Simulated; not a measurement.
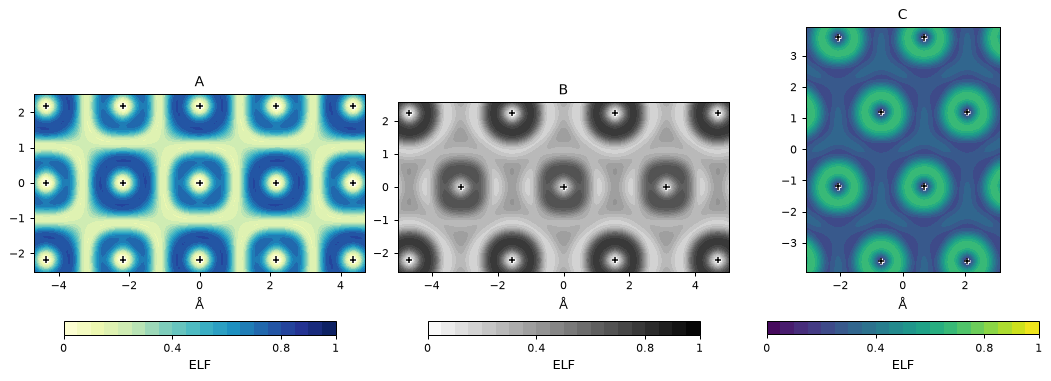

The electron localisation function of 3 systems, each on a plane through atoms (crosses mark nuclei in the plane).

All numbers below come from DFT, PBEsol, PAW with the program's default frozen-core files, scalar-relativistic.

System 1: TaN, the (010) plane of the conventional cell. Space group Fm-3m; computed pressure about 4 GPa in this cell.

```
Ta N
1.0
     4.35800    0.00000    0.00000
     0.00000    4.35800    0.00000
     0.00000    0.00000    4.35800
Ta N
4 4
Direct
  0.50000 0.00000 0.00000
  0.00000 0.50000 0.00000
  0.00000 0.00000 0.50000
  0.50000 0.50000 0.50000
  0.00000 0.00000 0.00000
  0.50000 0.50000 0.00000
  0.50000 0.00000 0.50000
  0.00000 0.50000 0.50000
```

System 2: Ru, the (001) plane of the conventional cell. Space group P6₃/mmc; changed on purpose from its base cell (equal xx and yy strain of +2 %, PAW files); computed pressure about −17 GPa in this cell; computed without spin polarisation.

```
Ru
1.0
     2.75992    0.00000    0.00000
    -1.37996    2.39016    0.00000
     0.00000    0.00000    4.28190
Ru
2
Direct
  0.33333 0.66667 0.25000
  0.66667 0.33333 0.75000
```

System 3: NbRu, the (101) plane of the conventional cell. Space group P4/mmm; changed on purpose from its base cell (equal xx and yy strain of -2 %, PAW files); computed without spin polarisation.

```
CELL_PARAMETERS angstrom
3.12032 0.00000 0.00000
0.00000 3.12032 0.00000
0.00000 0.00000 3.18400
ATOMIC_POSITIONS crystal
Nb 0.00000 0.00000 0.00000
Ru 0.50000 0.50000 0.50000
```

Q: Match each panel to its system.

A: Panel A is system 1, TaN: the plane holds Ta and N. Ta–N (2.18 Å): the ELF peaks at about 0.80 in the valence shell of N, 0.7 Å from its nucleus, and is about 0.15 at the midpoint; no shared electron pair shows on this line. Panel B is system 3, NbRu: the plane holds Nb and Ru. Nb–Ru (2.72 Å): the ELF is about 0.25 at the midpoint (no localised pair shows between them). Panel C is system 2, Ru: the plane holds Ru. Ru–Ru (2.76 Å): the ELF is about 0.30 at the midpoint.

Time and hardware: 3 timed runs behind this (inputs of 2 atoms) needed 2.5 to 13 s of wall time each, on one thread of Intel Xeon 6975P-C (Granite Rapids). Launch command: `dft run input.yaml --threads 1 --pin off --max-ram 3072MiB --backend cpu --events-out ev --progress --plain --runs-dir out`. The hosts were shared with other jobs. The program was a development build.
